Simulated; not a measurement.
**Sn3Se: density, localisation and related maps**

```
CELL_PARAMETERS angstrom
2.90350 0.00000 -2.90350
-2.90350 2.90350 0.00000
11.61401 11.61401 11.61401
ATOMIC_POSITIONS crystal
Sn 0.00000 0.00000 0.25000
Sn 0.66667 0.33333 0.58333
Sn 0.33333 0.66667 0.91667
Sn 0.66667 0.33333 0.08333
Sn 0.33333 0.66667 0.41667
Sn 0.00000 0.00000 0.75000
Sn 0.33333 0.66667 0.16667
Sn 0.00000 0.00000 0.50000
Sn 0.66667 0.33333 0.83333
Se 0.00000 0.00000 0.00000
Se 0.66667 0.33333 0.33333
Se 0.33333 0.66667 0.66667
```

Space group R-3m; a cell that goes back to a database of computed crystals (as listed there, or changed since), not necessarily the ambient phase; computed pressure about 6 GPa in this cell.

Level of theory: DFT PBEsol, scalar-relativistic, plane waves, PAW.

In a PAW calculation such maps are meaningful between the atoms, not at the nuclei.

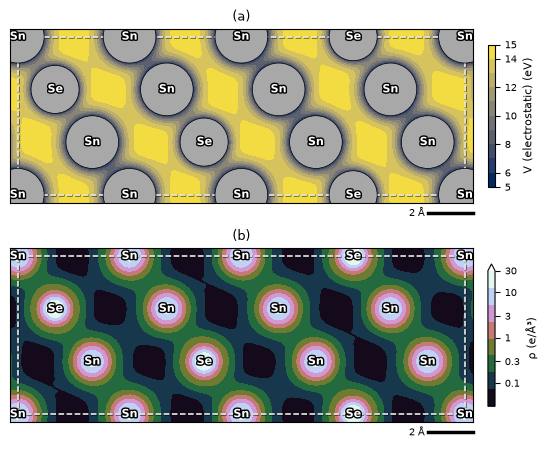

Figure 1. (a) electrostatic potential (local pseudopotential plus Hartree) felt by an electron; (b) valence pseudo-density on the (110) plane of the conventional cell. Grey discs cover the atomic cores in the potential map.

Read the bonding off the picture.

Atoms in the plane: Sn and Se. Sn–Sn (2.90 Å): ρ at the midpoint is about 0.29 e/Å³. Sn–Se (2.90 Å): ρ is about 0.27 e/Å³ halfway. Between the atoms the lowest density in this plane is 0.03 e/Å³. Outside the cores the potential energy rises away from the atoms and is highest about 2.4 Å from the nearest atoms; its zero is arbitrary.

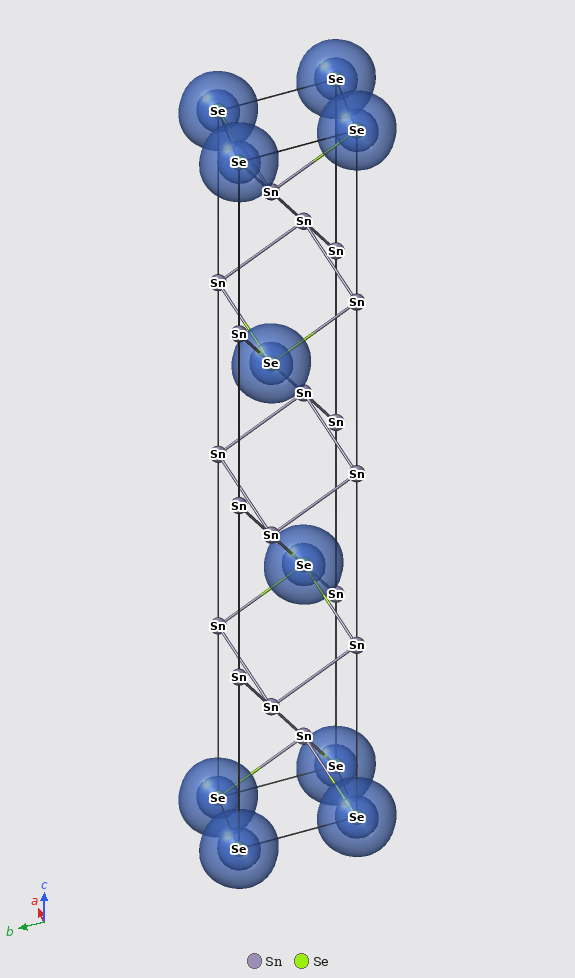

Figure 2. Isosurface of the ELF at 0.7 (blue), seen at an oblique angle. Core shells and regions of very low density are left out. Sticks mark near contacts.

Describe the localisation domains.

The ELF exceeds this value in three regions wrapped around Se (the valence shell of each), counted in one cell of 12 atoms. Any copies at cell faces, edges or corners count once. Along the contacts the grid gives the following. Sn–Sn (2.90 Å): the ELF reaches about 0.55 near the midpoint. Sn–Se (2.90 Å): the ELF is about 0.45 at the midpoint and 0.30 at its lowest between the atoms.

Does the calculation give a band gap?

It is gapless in this calculation (a metal or semimetal).

Run time: the PBEsol single point behind this (4 atoms in its input) took 22 s (wall time) on one thread of Intel Xeon 6975P-C (Granite Rapids), with a peak memory of 0.73 GiB. Command: `dft run input.yaml --threads 1 --pin off --max-ram 2560MiB --backend cpu --events-out ev --progress --plain --runs-dir out`. The host was shared with other jobs. The program was a development build.
